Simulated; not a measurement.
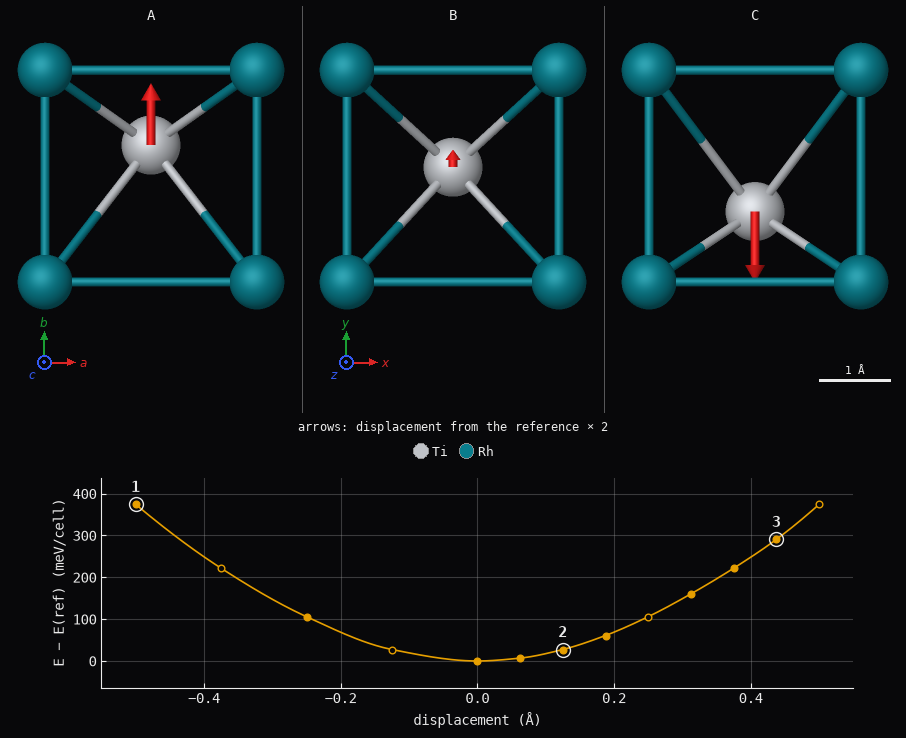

Energy scan for crystalline TiRh (P4/mmm), in which the whole Ti sublattice is shifted rigidly, along Cartesian [0 1 0], all else fixed. The frames are shuffled; the numbered points of the plot belong to them. Hollow markers are points alike by symmetry, not computed again. The picture is a ball-and-stick view of the cell of the calculation, seen along the c axis. Red arrows: displacements from the reference.

Theory: DFT PBEsol, scalar-relativistic, plane waves, PAW. Settings: plane-wave cutoff 420 eV; k-point mesh 16 × 16 × 14; occupations gaussian; smearing width 0.15 eV; no spin polarisation. Energies (free energies at the smearing named) are counted from the cell as listed in its source, which wasn't relaxed.

Match the frames to the points.

Answer. Point 1 is frame C (the displacement −0.50 Å, 374 meV/cell); 2 is frame B (the displacement 0.125 Å, 27 meV/cell); 3 is frame A (the displacement 0.4375 Å, 291 meV/cell). Of the computed points the lowest is at the displacement 0.00 Å, 0 meV/cell. The end points stand at 374 meV/cell (−0.50 Å) and 374 meV/cell (0.50 Å). The curvature at zero is about 3.5 eV/Å² per cell. The well is symmetric. At the highest point the shortest interatomic distance is 2.46 Å, against 2.70 Å in the reference. The distortion takes the space group from P4/mmm to Pmm2.

Run times: 9 of the runs behind this (PBEsol single point; inputs of 2 atoms) took 13 to 31 s of wall time each (median 23 s), on one thread of Arm Neoverse V1 or Arm Neoverse V2. Launch command: `dft run input.yaml --threads 1 --pin off --max-ram 2560MiB --backend cpu --events-out ev --progress --plain --runs-dir out`. The hosts were shared with other jobs. The program was a development build.
